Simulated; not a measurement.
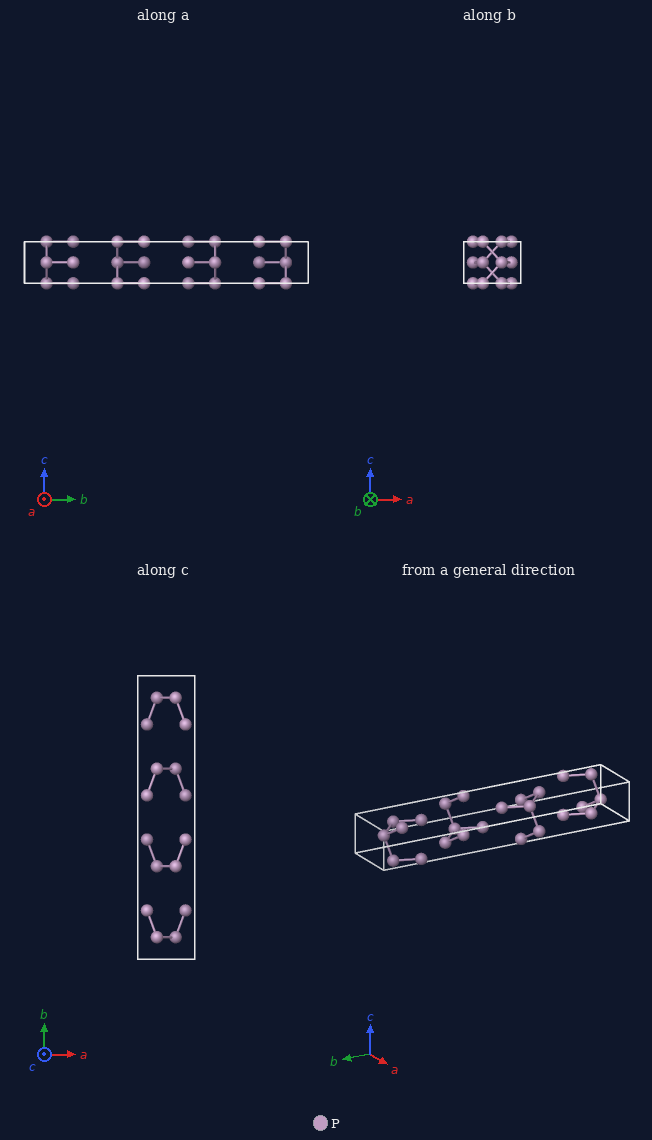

The image is a ball-and-stick drawing of a crystal, viewed along the a axis, along the b axis, along the c axis and from a general direction. The conventional unit cell is drawn as a box.

Sticks mark P–P up to 2.48 Å (cut-off distances).

How many atoms does the cell contain?

16 (phosphorus), counting shared atoms by their share.

What kind of lattice is this?

Body-centred orthorhombic.

What is the Hermann-Mauguin symbol of the space group?

Ibam (No. 72), with P on 8j and P on 8j.

Describe the environment of the P atoms.

Three P in a trigonal pyramidal arrangement.

Is the bonded network molecular, chain-like, layered or three-dimensional?

The contacts within bonding distance build P layers parallel to (010).

The model was built from a structure as deposited in the Crystallography Open Database. The cell was then strained or its atoms displaced on purpose. It was run through an electronic-structure code as a DFT input.

Run time: a run of the PBE single point behind this (8 atoms in its input) took 31 s (wall time) on 2 threads of Intel Xeon Platinum 8259CL (Skylake/Cascade Lake), with a peak memory of 0.73 GiB. The host was shared, and the program was a development build.
